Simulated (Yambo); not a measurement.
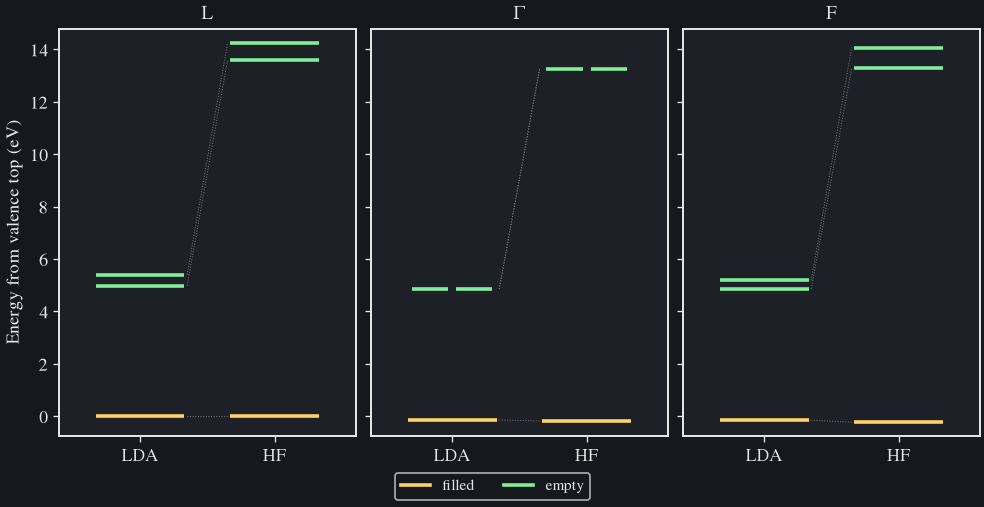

Levels at L, Γ and F in LDA and in HF, each set counted from its own valence top. Only the states that were corrected are drawn, so degenerate partners can be missing. In reduced coordinates of the cell that was run, L is (0.5, 0, 0) and F is (0.5, −0.5, 0).

System: CSO, space group R3m, 3 atoms in the primitive cell; a = 6.588 Å, c = 6.071 Å (hexagonal axes). Starting point: LDA, PseudoDojo 0.4.1 SR LDA standard, no spin polarisation, no spin-orbit coupling, 4×4×4 k mesh, 1143 eV cutoff, fixed occupations (Yambo). Many-body step: HF with cutoff of exchange and Vxc 84 Ry.

> By how much does the gap open?

Over the k points that were corrected, the smallest gap goes from 4.85 eV in LDA (L to Γ) to 13.26 eV in HF (L to Γ), a change of +8.41 eV (+173 %).

> Is the correction a rigid shift of the empty levels?

Counted from the valence top, the lowest empty level moves by +8.61 eV at L, +8.41 eV at Γ and +8.42 eV at F; over the 13 points that were corrected the shifts run from +8.41 to +9.02 eV: a spread of 0.61 eV on a mean of 8.64 eV, so one scissor shift doesn't describe this level. Only two empty levels a point were corrected, so a higher one could drop under them. The top filled level also moves against the valence top, by −0.28 eV at Z.

| k point | LDA direct gap (eV) | HF direct gap (eV) |
| --- | --- | --- |
| L | 4.98 | 13.59 |
| Γ | 4.99 | 13.44 |
| F | 5.02 | 13.51 |

Hartree-Fock has no screening and overstates gaps by far. This k mesh misses the band edges, so its gaps are larger than the crystal's. The cell comes from a database of computed structures, and whether it is the stable form of this composition wasn't checked.

Cost: the Yambo run behind this (3 atoms in its input) took 12 s (wall time) on one thread of Intel Xeon Platinum 8259CL (Skylake/Cascade Lake). The host was shared, so the time is rough. The ground-state run before it isn't counted.
